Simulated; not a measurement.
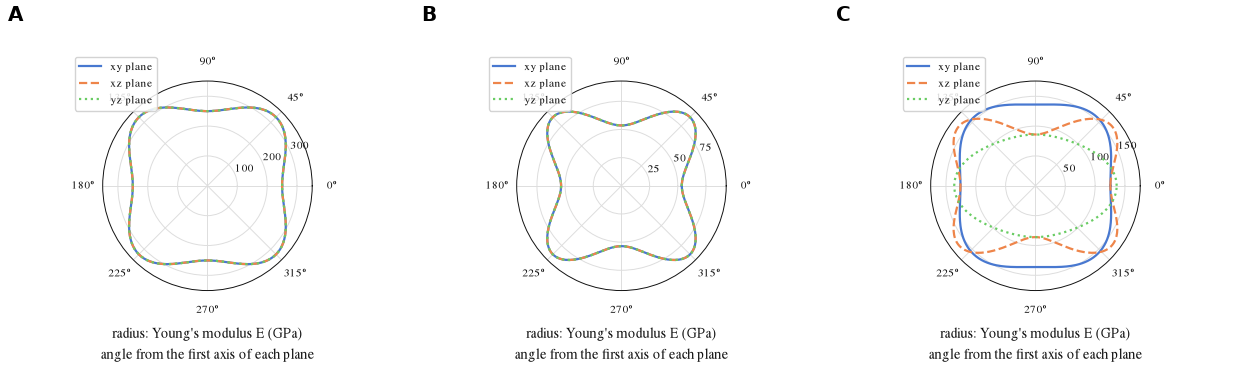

Each panel shows the Young's modulus as a function of direction in the xy, xz and yz planes for one of these solids: Cu₃Sn, Pmmn (No. 59), 13.4 Å³/atom, ions relaxed; TiCo₂, Fd-3m (No. 227), 11.4 Å³/atom, ions clamped; ZnSe, F-43m (No. 216), 21.5 Å³/atom, ions relaxed.

Method: elastic stress-strain coefficients at zero temperature from small strains of the given cell, Voigt order xx yy zz yz xz xy, Cartesian axes of the cell vectors; plane waves with PAW datasets, Γ-centred k mesh. Level: LDA, no spin polarisation.

Q: Which panel belongs to which solid?

A: A is TiCo₂ (E along x, y, z: 250, 250, 250 GPa); B is ZnSe (E along x, y, z: 53.6, 53.6, 53.6 GPa); C is Cu₃Sn (E along x, y, z: 126, 136, 86 GPa).

For Cu₃Sn, limits of the calculation: metal sensitive to the k mesh.

For TiCo₂, limits of the calculation: metal sensitive to the k mesh; no spin polarisation, a magnetic state may lie lower.

For ZnSe, limits of the calculation: coarse k mesh.

Time and hardware: 3 timed runs behind this (LDA elastic-constant; inputs of 2 to 8 atoms) needed 7.3 s to 45 min of wall time each, on 2 to 4 threads of Intel Xeon 6975P-C (Granite Rapids) or Intel Xeon at 2.5 GHz (Skylake/Cascade Lake). The hosts were shared, so the times are rough. The program was a development build.
